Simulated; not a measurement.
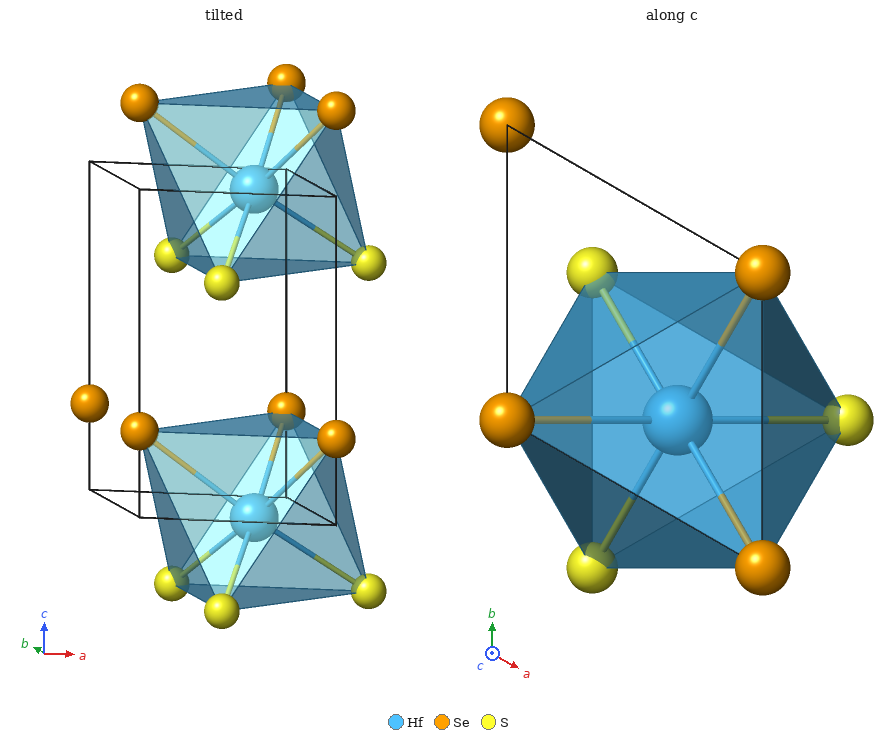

A polyhedral rendering, viewed slightly off an axis and along the c axis. Thin lines show the conventional unit cell, with boundary atoms drawn in all their periodic places. Some atoms of the next cells are drawn as well.

HfSeS, space group P3m1 (No. 156), a = 3.661 Å, b = 3.661 Å, c = 5.934 Å, α = 90.00°, β = 90.00°, γ = 120.00°. It derives from a structure listed in the Materials Project. Earlier steps of the study may have refined or changed the cell and positions. It went into a calculation with the program.

This one geometry was computed with an electronic-structure code (DFT, plane waves, PAW) at four levels of theory: PBE+D3(BJ) with spin-orbit coupling, r2SCAN, LDA and PBE+D3(BJ).

Question: Which level gives the highest pressure at this volume, and what does that say about its equilibrium volume?

Answer: Highest: r2SCAN (1.6 GPa), which points to the largest equilibrium volume. Lowest, with the smallest volume: LDA (-3.5 GPa). Levels within 0.5 GPa of each other can't be told apart.

Question: How does the band gap change with the level of theory?

Answer: PBE+D3(BJ) with spin-orbit coupling: a gap of 0.41 eV, indirect; LDA: a gap of 0.41 eV, indirect; PBE+D3(BJ): a gap of 0.54 eV, indirect; r2SCAN: a gap of 0.86 eV, indirect.

Question: Collect the results in a table.

Answer:
| level | cutoff (eV) | k-mesh of the run's cell | gap (eV) | pressure (GPa) |
| --- | --- | --- | --- | --- |
| PBE+D3(BJ) with spin-orbit coupling | 420 | 12×12×6 | 0.41 | -0.1 |
| r2SCAN | 500 | 12×12×6 | 0.86 | 1.6 |
| LDA | 420 | 12×12×6 | 0.41 | -3.5 |
| PBE+D3(BJ) | 420 | 12×12×6 | 0.54 | 0.0 |

Gaps are taken on the k-mesh or band path of each run.

Wall-clock times with 3 atoms in the input: LDA single point, 78 s; PBE+D3(BJ) single point, 80 s; r2SCAN single point, 2.1 min; PBE+D3(BJ) single point with spin-orbit coupling, 3 min. They ran on one thread (processor not recorded). The times give a sense of scale, and aren't a controlled comparison. The program was a development build.
